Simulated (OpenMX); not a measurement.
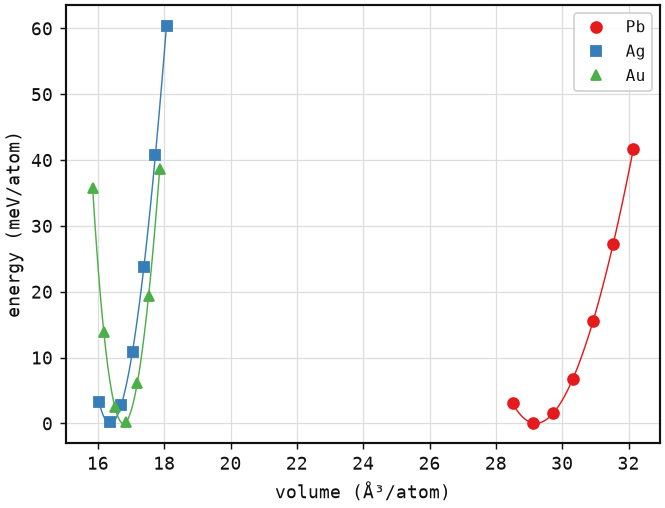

The picture above shows the energy against volume, with one curve for each element, for Ag, Au and Pb (all in space group Fm-3m (No. 225)).

Method: DFT in numerical atomic orbitals with pseudopotentials, no spin polarisation; energies at scaled volumes of the given cell, shape and fractions fixed, counted from the fit's minimum, third-order Birch-Murnaghan fit (OpenMX 3.8.5). Level: LDA.

- occupations: Fermi–Dirac
- smearing width: 0.05 eV
- potentials: OpenMX 2013 LDA set

Settings that differ: Pb: k mesh 9×9×9; Ag: k mesh 11×11×11; Au: k mesh 11×11×11.

Q: Order the curves by fitted equilibrium volume, smallest first.

A: Ag 16.373, Au 16.771, Pb 29.205 Å³/atom.

Q: Order the curves by fitted bulk modulus, smallest first.

A: Pb 54.8, Ag 140.2, Au 198.3 GPa.

Note: few d functions beyond semicore (Pb); spin-orbit coupling left out, heavy elements (Pb, Au).

Run times: 21 of the runs behind this (LDA single point) took 40 s to 2.2 min of wall time each (median 78 s), on one thread of Arm Neoverse V1 or Intel Xeon 6975P-C (Granite Rapids). Launch command of the longest: `openmx Au.dat -nt 1 > Au.std`. The hosts were shared with other jobs, which can slow a run.
